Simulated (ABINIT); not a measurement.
## Single-point calculation of Al2Cu (part 1 of 2)

System: Al2Cu (P4/mmm, 3 atoms in the cell).
Method: Kohn-Sham DFT of a periodic cell, PBEsol, PseudoDojo NC SR PBEsol v0.4.1 standard, no spin polarisation (ABINIT 10.8.3).

The structure derives from a Materials Project entry.

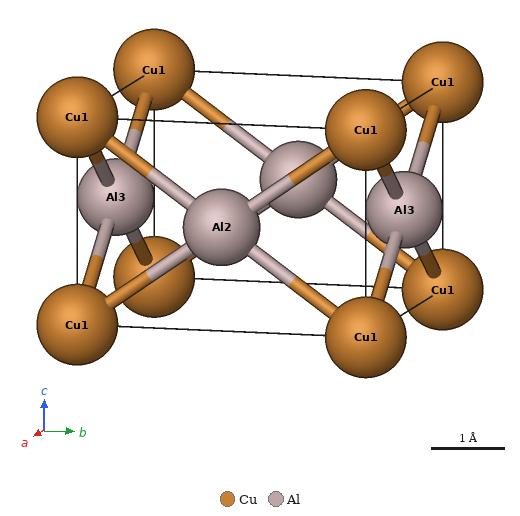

Figure 1. The input geometry (ball-and-stick view of the cell of the calculation, seen slightly off an axis; atoms are numbered from 1 in the order of the input). An atom can appear more than once, as a periodic image. Near neighbours in the periodic cell (some may lie outside the picture): Cu has 8 Al at 2.51 Å; Al has 4 Cu at 2.51 Å.

### Summary

| quantity | value |
| --- | --- |
| outcome | converged |
| space group (tolerance 0.01 Å) | P4/mmm (123) |
| electrons treated | 25 |
| free energy | −5281.7216 eV |
| Fermi energy | 7.318 eV |
| gap on the k-point mesh | none (metallic) |
| pressure | −3.01 GPa |
| largest force (length of the vector) | under 0.001 eV/Å |
| hardware | 4 threads of Intel Xeon (Sapphire Rapids), 32 GiB of memory available, shared host |
| wall time | 33 s (CPU time 2.2 min) |
| peak memory | 0.32 GiB |

### Input file
```
# Pseudopotentials
pp_dirpath "./"
pseudos "Cu.upf, Al.upf"

# Structure
acell 7.7576696717 7.7576696717 5.4637897106
rprim
     1.0000000000     0.0000000000     0.0000000000
     0.0000000000     1.0000000000     0.0000000000
     0.0000000000     0.0000000000     1.0000000000
ntypat 2
znucl 29 13
natom 3
typat 1 2 2
xred
     0.0000000000     0.0000000000     0.0000000000
     0.0000000000     0.5000000000     0.5000000000
     0.5000000000     0.0000000000     0.5000000000

# Plane-wave basis
ecut 42.0

# k points
kptopt 1
ngkpt 5 5 7
nshiftk 1
shiftk 0.0 0.0 0.0

# Exchange and correlation
ixc -116133

# Bands and occupations
nband 17
occopt 3
tsmear 0.00183747

# SCF cycle
nstep 100
tolvrs 1.0e-10

# Output
iomode 3
prtwf 0
prtden 0
prteig 0
prtebands 0
prtvol 2
```

Launch command:
```bash
mpirun --bind-to none -np 4 abinit run.abi > log 2>&1
```

### What the program printed
```
.Version 10.8.3 of ABINIT
 Symmetries : space group P4/m m m (#123); Bravais tP (primitive tetrag.)
================================================================================
 Values of the parameters that define the memory need of the present run
     intxc =       0    ionmov =       0      iscf =       7    lmnmax =       6
     lnmax =       6     mgfft =      48  mpssoang =       3    mqgrid =    3001
     natom =       3  nloc_mem =       1    nspden =       1   nspinor =       1
    nsppol =       1      nsym =      16    n1xccc =    2501    ntypat =       2
    occopt =       3   xclevel =       2
       mpw =        4305          nfft =       73728          nkpt =          24
================================================================================
================================================================================

--------------------------------------------------------------------------------
------------- Echo of variables that govern the present computation ------------
--------------------------------------------------------------------------------
 -outvars: echo values of preprocessed input variables --------
            acell      7.7576696717E+00  7.7576696717E+00  5.4637897106E+00 Bohr
              amu      6.35460000E+01  2.69815390E+01
             ecut      4.20000000E+01 Hartree
              ixc     -116133
         kptrlatt        5    0    0      0    5    0      0    0    7
          kptrlen      3.82465280E+01
            natom           3
            nband          17
            ngfft          48      48      32
             nkpt          24
            nstep         100
             nsym          16
           ntypat           2
           occopt           3
           prtden           0
        prtebands           0
           prteig           0
           prtvol           2
            prtwf           0
          spgroup         123
           tolvrs      1.00000000E-10
           tsmear      1.83747000E-03 Hartree
            typat      1  2  2
           xangst      0.0000000000E+00  0.0000000000E+00  0.0000000000E+00
                       0.0000000000E+00  2.0525909986E+00  1.4456564990E+00
                       2.0525909986E+00  0.0000000000E+00  1.4456564990E+00
            xcart      0.0000000000E+00  0.0000000000E+00  0.0000000000E+00
                       0.0000000000E+00  3.8788348359E+00  2.7318948553E+00
                       3.8788348359E+00  0.0000000000E+00  2.7318948553E+00
             xred      0.0000000000E+00  0.0000000000E+00  0.0000000000E+00
                       0.0000000000E+00  5.0000000000E-01  5.0000000000E-01
                       5.0000000000E-01  0.0000000000E+00  5.0000000000E-01
            znucl       29.00000   13.00000

================================================================================

 chkinp: Checking input parameters for consistency.

================================================================================
== DATASET  1 ==================================================================

--- !DatasetInfo
iteration_state: {dtset: 1, }
dimensions: {natom: 3, nkpt: 24, mband: 17, nsppol: 1, nspinor: 1, nspden: 1, mpw: 4305, }
cutoff_energies: {ecut:  42.0, pawecutdg:  -1.0, }
electrons: {nelect:   2.50000000E+01, charge:   0.00000000E+00, occopt:   3.00000000E+00, tsmear:   1.83747000E-03, }
meta: {optdriver: 0, ionmov: 0, optcell: 0, iscf: 7, paral_kgb: 0, }
...

 Real(R)+Recip(G) space primitive vectors, cartesian coordinates (Bohr,Bohr^-1):
 R(1)=  7.7576697  0.0000000  0.0000000  G(1)=  0.1289047  0.0000000  0.0000000
 R(2)=  0.0000000  7.7576697  0.0000000  G(2)=  0.0000000  0.1289047  0.0000000
 R(3)=  0.0000000  0.0000000  5.4637897  G(3)=  0.0000000  0.0000000  0.1830231
 Unit cell volume ucvol=  3.2881873E+02 bohr^3
 Angles (23,13,12)=  9.00000000E+01  9.00000000E+01  9.00000000E+01 degrees

 getcut: wavevector=  0.0000  0.0000  0.0000  ngfft=  48  48  32
         ecut(hartree)=     42.000   => boxcut(ratio)=   2.00755

--- Pseudopotential description ------------------------------------------------
- pspini: atom type   1  psp file is ./Cu.upf
12 -116133 2 -1 1492                          pspcod,pspxc,lmax,lloc,mmax
     nproj     2     2     2

- pspini: atom type   2  psp file is ./Al.upf
12 -116133 2 -1 1876                          pspcod,pspxc,lmax,lloc,mmax
     nproj     2     2     2

   5.75126967E+02                                ecore*ucvol(ha*bohr**3)
--------------------------------------------------------------------------------

================================================================================

--- !BeginCycle
iteration_state: {dtset: 1, }
solver: {iscf: 7, nstep: 100, nline: 4, wfoptalg: 0, }
tolerances: {tolvrs: 1.00E-10, }
...

     iter   Etot(hartree)      deltaE(h)  residm     vres2
 ETOT  1  -187.83748675121    -1.878E+02 2.539E-01 2.176E+04
 ETOT  2  -187.45423549697     3.833E-01 1.678E-01 4.086E+04
 ETOT  3  -192.66149191111    -5.207E+00 1.002E-01 9.000E+03
 ETOT  4  -193.47066226846    -8.092E-01 5.133E-02 3.772E+03
 ETOT  5  -193.91532595058    -4.447E-01 3.937E-02 1.053E+03
 ETOT  6  -193.91813379657    -2.808E-03 1.114E-03 1.044E+03
 ETOT  7  -193.88199907098     3.613E-02 2.819E-03 1.250E+03
 ETOT  8  -193.98479594666    -1.028E-01 8.462E-03 7.086E+02
 ETOT  9  -193.96592728629     1.887E-02 5.312E-04 8.490E+02
 ETOT 10  -193.74633575935     2.196E-01 2.556E-03 2.430E+03
 ETOT 11  -194.00226935503    -2.559E-01 1.611E-02 4.729E+02
 ETOT 12  -193.44826993997     5.540E-01 5.092E-03 3.183E+03
 ETOT 13  -193.89162197825    -4.434E-01 1.514E-03 1.034E+03
 ETOT 14  -194.09296448209    -2.013E-01 1.985E-03 2.832E+01
 ETOT 15  -194.00714842569     8.582E-02 4.414E-04 4.244E+02
 ETOT 16  -194.09962880844    -9.248E-02 9.401E-04 1.766E-01
 ETOT 17  -194.09940961269     2.192E-04 1.655E-04 8.230E-01
 ETOT 18  -194.09275148495     6.658E-03 1.409E-04 3.699E+01
 ETOT 19  -194.09716385340    -4.412E-03 1.071E-04 1.409E+01
 ETOT 20  -194.09842412424    -1.260E-03 7.561E-05 7.058E+00
 ETOT 21  -194.09959019666    -1.166E-03 7.192E-05 4.771E-01
 ETOT 22  -194.09968688034    -9.668E-05 7.619E-05 2.584E-04
 ETOT 23  -194.09968366995     3.210E-06 7.268E-05 1.758E-02
 ETOT 24  -194.09968700781    -3.338E-06 5.791E-05 3.437E-05
 ETOT 25  -194.09968701590    -8.098E-09 6.389E-05 8.141E-07
 ETOT 26  -194.09968701608    -1.794E-10 4.864E-05 2.580E-08
 ETOT 27  -194.09968701608    -1.336E-12 5.520E-05 3.764E-10
 ETOT 28  -194.09968701609    -7.958E-13 4.022E-05 6.422E-12

 At SCF step   28       vres2   =  6.42E-12 < tolvrs=  1.00E-10 =>converged.

 Cartesian components of stress tensor (hartree/bohr^3)
  sigma(1 1)=  8.78234675E-05  sigma(3 2)=  0.00000000E+00
  sigma(2 2)=  8.78234675E-05  sigma(3 1)=  0.00000000E+00
  sigma(3 3)=  1.31399565E-04  sigma(2 1)=  0.00000000E+00

--- !ResultsGS
iteration_state: {dtset: 1, }
comment   : Summary of ground state results
lattice_vectors:
- [  7.7576697,   0.0000000,   0.0000000, ]
- [  0.0000000,   7.7576697,   0.0000000, ]
- [  0.0000000,   0.0000000,   5.4637897, ]
lattice_lengths: [   7.75767,    7.75767,    5.46379, ]
lattice_angles: [ 90.000,  90.000,  90.000, ] # degrees, (23, 13, 12)
lattice_volume:   3.2881873E+02
convergence: {deltae: -7.958E-13, res2:  6.422E-12, residm:  4.022E-05, diffor: null, }
etotal    :  -1.94099687E+02
entropy   :   0.00000000E+00
fermie    :   2.68935984E-01
cartesian_stress_tensor: # hartree/bohr^3
- [  8.78234675E-05,   0.00000000E+00,   0.00000000E+00, ]
- [  0.00000000E+00,   8.78234675E-05,   0.00000000E+00, ]
- [  0.00000000E+00,   0.00000000E+00,   1.31399565E-04, ]
pressure_GPa:  -3.0112E+00
xred      :
- [  0.0000E+00,   0.0000E+00,   0.0000E+00, Cu]
- [  0.0000E+00,   5.0000E-01,   5.0000E-01, Al]
- [  5.0000E-01,   0.0000E+00,   5.0000E-01, Al]
cartesian_forces: # hartree/bohr
- [ -0.00000000E+00,  -0.00000000E+00,  -0.00000000E+00, ]
- [ -0.00000000E+00,  -0.00000000E+00,  -0.00000000E+00, ]
- [ -0.00000000E+00,  -0.00000000E+00,  -0.00000000E+00, ]
force_length_stats: {min:   0.00000000E+00, max:   0.00000000E+00, mean:   0.00000000E+00, }
...

 Integrated electronic density in atomic spheres:
 ------------------------------------------------
 Atom  Sphere_radius  Integrated_density
    1        2.00000         17.39635932
    2        2.00000          0.87523314
    3        2.00000          0.87523314
================================================================================

 ----iterations are completed or convergence reached----

 Mean square residual over all n,k,spin=   98.572E-09; max=  40.216E-06
   0.0000  0.0000  0.0000    1  3.07561E-15 kpt; spin; max resid(k); each band:
  9.91E-17 6.79E-17 6.79E-17 6.09E-17 7.18E-17 1.11E-15 4.13E-16 5.06E-16
  7.97E-17 7.82E-17 6.35E-17 6.55E-17 1.12E-15 4.85E-16 3.08E-15 1.96E-16
  1.83E-16
   0.2000  0.0000  0.0000    1  1.17915E-15 kpt; spin; max resid(k); each band:
  1.06E-16 6.52E-17 6.34E-17 6.38E-17 7.48E-17 1.08E-15 7.40E-16 4.94E-16
  8.92E-17 8.72E-17 1.18E-15 1.51E-16 8.64E-16 3.52E-16 3.70E-16 2.71E-16
  8.21E-17
   0.4000  0.0000  0.0000    1  4.38702E-15 kpt; spin; max resid(k); each band:
  1.07E-16 5.48E-17 6.35E-17 7.48E-17 1.01E-16 1.50E-16 7.65E-16 6.47E-16
  4.15E-16 2.83E-17 7.54E-17 1.11E-16 5.86E-16 5.64E-16 4.38E-16 4.39E-15
  1.23E-15
   0.2000  0.2000  0.0000    1  1.06927E-13 kpt; spin; max resid(k); each band:
  1.04E-16 6.58E-17 7.11E-17 6.80E-17 7.78E-17 1.06E-15 1.03E-15 7.76E-16
  1.18E-16 8.27E-17 1.16E-15 1.03E-15 3.93E-16 5.96E-16 7.22E-16 1.05E-14
  1.07E-13
   0.4000  0.2000  0.0000    1  1.26644E-14 kpt; spin; max resid(k); each band:
  1.04E-16 5.63E-17 6.31E-17 7.69E-17 1.02E-16 1.85E-16 1.09E-15 8.58E-16
  4.59E-16 3.69E-17 1.47E-16 9.36E-16 7.17E-16 4.84E-16 2.28E-16 1.27E-14
  5.07E-15
   0.4000  0.4000  0.0000    1  4.02160E-05 kpt; spin; max resid(k); each band:
  8.99E-17 5.39E-17 5.02E-17 8.52E-17 1.31E-16 1.65E-16 5.59E-16 1.15E-15
  4.53E-16 7.26E-16 1.29E-16 4.10E-17 1.16E-15 3.75E-14 3.78E-10 7.49E-13
  4.02E-05
   0.0000  0.0000  0.1429    1  1.05754E-13 kpt; spin; max resid(k); each band:
  9.74E-17 7.44E-17 7.33E-17 4.35E-17 7.46E-17 1.08E-15 6.53E-16 5.41E-16
  5.36E-16 7.65E-16 5.46E-16 5.45E-16 1.08E-15 3.51E-16 4.51E-16 1.45E-14
  1.06E-13
   0.2000  0.0000  0.1429    1  1.21398E-15 kpt; spin; max resid(k); each band:
  1.07E-16 6.02E-17 5.82E-17 4.46E-17 7.95E-17 1.15E-15 8.13E-16 5.84E-16
  5.74E-16 3.52E-16 1.21E-15 5.08E-16 7.95E-16 3.02E-16 5.94E-16 3.41E-16
  1.44E-16
   0.4000  0.0000  0.1429    1  1.64627E-13 kpt; spin; max resid(k); each band:
  1.04E-16 4.07E-17 6.40E-17 5.82E-17 1.06E-16 2.85E-16 8.54E-16 6.01E-16
  5.42E-16 3.62E-16 8.22E-16 4.00E-16 5.36E-16 5.03E-16 5.59E-16 2.26E-16
  1.65E-13
   0.2000  0.2000  0.1429    1  3.12285E-14 kpt; spin; max resid(k); each band:
  1.02E-16 5.90E-17 7.55E-17 4.38E-17 8.30E-17 1.14E-15 1.13E-15 7.15E-16
  4.86E-16 3.43E-16 1.18E-15 1.16E-15 3.76E-16 5.95E-16 2.99E-16 3.95E-16
  3.12E-14
   0.4000  0.2000  0.1429    1  2.35994E-11 kpt; spin; max resid(k); each band:
  1.01E-16 3.73E-17 6.37E-17 5.67E-17 1.10E-16 3.47E-16 1.07E-15 7.79E-16
  6.51E-16 6.04E-16 7.97E-16 1.03E-15 6.40E-16 6.48E-15 3.56E-16 1.45E-14
  2.36E-11
   0.4000  0.4000  0.1429    1  3.33332E-11 kpt; spin; max resid(k); each band:
  9.38E-17 3.60E-17 6.22E-17 9.35E-17 1.50E-16 4.65E-16 7.46E-16 1.15E-15
  3.86E-16 4.15E-16 6.87E-16 8.49E-16 1.12E-15 3.74E-16 1.53E-15 9.98E-14
  3.33E-11
   0.0000  0.0000  0.2857    1  7.21142E-10 kpt; spin; max resid(k); each band:
  8.84E-17 8.93E-17 8.93E-17 6.13E-17 7.91E-17 9.15E-16 7.95E-16 7.96E-16
  9.41E-16 3.65E-16 7.70E-16 6.31E-16 6.28E-16 1.86E-15 3.52E-16 1.46E-12
  7.21E-10
   0.2000  0.0000  0.2857    1  1.91092E-14 kpt; spin; max resid(k); each band:
  9.43E-17 6.66E-17 6.04E-17 6.56E-17 8.96E-17 1.25E-15 6.91E-16 9.96E-16
  9.22E-16 8.74E-16 1.21E-15 7.31E-16 6.27E-16 1.31E-15 1.91E-14 4.75E-15
  5.41E-16
   0.4000  0.0000  0.2857    1  1.04195E-15 kpt; spin; max resid(k); each band:
  1.00E-16 3.95E-17 5.72E-17 6.03E-17 1.41E-16 8.54E-16 5.98E-16 7.86E-16
  6.56E-16 6.09E-16 1.04E-15 6.49E-16 5.67E-16 5.23E-16 3.53E-16 3.83E-16
  4.04E-16
   0.2000  0.2000  0.2857    1  4.93120E-13 kpt; spin; max resid(k); each band:
  8.44E-17 7.10E-17 6.22E-17 7.32E-17 1.04E-16 1.23E-15 1.01E-15 6.37E-16
  1.43E-15 2.93E-15 1.18E-15 9.66E-16 7.36E-16 6.28E-16 6.72E-16 1.98E-13
  4.93E-13
   0.4000  0.2000  0.2857    1  2.59463E-11 kpt; spin; max resid(k); each band:
  9.91E-17 4.04E-17 6.91E-17 8.61E-17 1.68E-16 9.66E-16 1.06E-15 8.59E-16
```
